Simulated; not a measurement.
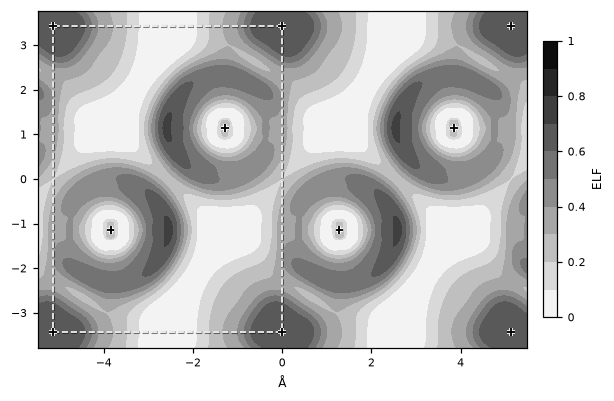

The electron localisation function on a plane through atoms (crosses mark nuclei in the plane).

Computed with Kohn-Sham DFT of a periodic cell, PBE, built-in PAW.

Candidates:
A. MgTe, a = 4.52 Å, b = 4.52 Å, c = 7.33 Å, α = 90.00°, β = 90.00°, γ = 120.00°. Space group P1; changed on purpose from its base cell (atoms moved at random by about 0.05 A); not relaxed (largest force 0.7 eV/Å); computed pressure about 3 GPa in this cell.
B. RbBr, a = 4.04 Å, b = 4.04 Å, c = 4.04 Å, α = 90.00°, β = 90.00°, γ = 90.00°. Space group Pm-3m; a structure from a database of computed crystals, not necessarily the ambient phase; computed pressure about 2 GPa in this cell.
C. Te$_{2}$Pt, a = 3.96 Å, b = 3.96 Å, c = 5.13 Å, α = 90.00°, β = 90.00°, γ = 120.00°. Space group P-3m1; not relaxed (largest force 1.5 eV/Å); computed pressure about 15 GPa in this cell.

Which candidate gave the map?

Answer. Candidate C: Te$_{2}$Pt on the (110) plane of the conventional cell, which holds Pt and Te. Te–Pt (2.62 Å): the ELF is about 0.50 at the midpoint.

Cost: 3 timed runs behind this (PBE single point; inputs of 2 to 4 atoms) took 1.1 to 33 s of wall time each, on 1 to 2 threads of Arm Neoverse V1 or Intel Xeon at 2.3 GHz. The hosts were shared, so the times are rough. The program was a development build.
